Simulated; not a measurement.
System: VIr, space group P4/mmm (No. 123).

Structure:
```
V Ir
1.0
     2.74700    0.00000    0.00000
     0.00000    2.74700    0.00000
     0.00000    0.00000    3.63273
V Ir
1 1
Direct
  0.50000 0.50000 0.50000
  0.00000 0.00000 0.00000
```

Input of one of the runs behind the figure:
```
crystal:
  lattice:
    - [2.7470026334, 0.0, 0.0]
    - [0.0, 2.7470026334, 0.0]
    - [0.0, 0.0, 3.63272957]
  atoms:
    - { symbol: V, position: [0.5, 0.5, 0.5] }
    - { symbol: Ir, position: [0.0, 0.0, 0.0] }
kpoints:
  mp_grid: { grid: [13, 13, 10] }
  band_path:
    path:
      - [0.0, 0.0, 0.0]
      - [0.0, 0.5, 0.0]
      - [0.5, 0.5, 0.0]
      - [0.0, 0.0, 0.0]
      - [0.0, 0.0, 0.5]
      - [0.0, 0.5, 0.5]
      - [0.5, 0.5, 0.5]
      - [0.0, 0.0, 0.5]
      - [0.0, 0.5, 0.0]
    npoints: 14
scf:
  occupations: { method: fermi_dirac, width: 0.05 }
hamiltonian:
  xc: r2scan
  pseudopotentials: { kind: all_electron, lapw: { basis_error: 0.0005 } }
output:
  forces: true
  stress: true
  eigenvalues: true
  populations: true
  dos: { projected: true, de: 0.2, e_range: [-14, 8] }
```

Command:
```bash
dft run input.yaml --threads 1 --pin off --max-ram 2048MiB --backend cpu --events-out ev --progress --plain --runs-dir out
```

Computed with an electronic-structure code: periodic Kohn-Sham DFT of a crystal at fixed atoms, scaled to the stated factor times the given cell; pressure positive in compression. Level: r2SCAN.

method all-electron LAPW; relativity scalar; k mesh 13×13×10; occupations Fermi–Dirac; smearing width 0.05 eV; basis error target 0.5 (meV/atom); nucleus Gaussian.

V(given) is 13.71 Å³/atom.

Predict the pressure against V/V(given). The V/V(given) takes the values 0.950, 0.975, 1.000, 1.025, 1.050.

The pressure falls from 15.6 GPa at V/V(given) 0.950 to −13.9 GPa at 1.050, and changes sign near 0.996. The volume at zero pressure from a fit of the pressures is 13.7 Å³/atom. The bulk modulus from that fit is 298 GPa.

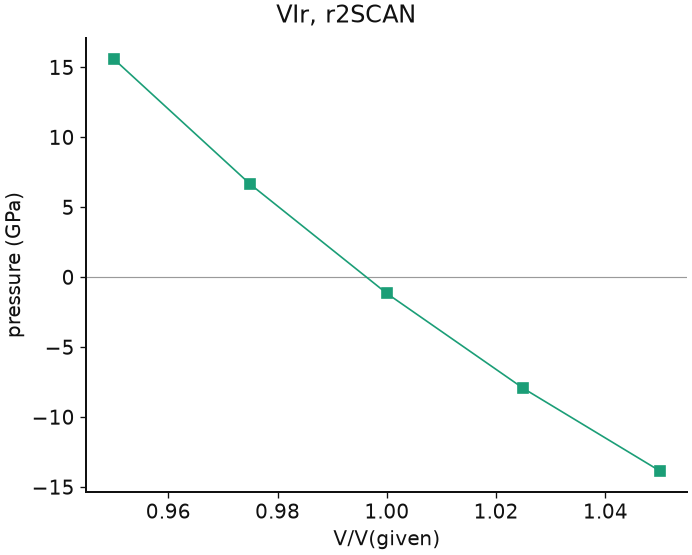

Note: no spin-orbit coupling on heavy atoms; the atomic fractions, and in a volume scan the shape, are frozen while scaling, which makes layered, chain and framework solids too stiff.

Run times: 5 timed runs behind this (inputs of 2 atoms) needed 69 to 87 s of wall time each (median 73 s), on one thread of Arm Neoverse V1. The hosts were shared, so the times are rough. The program was a development build.
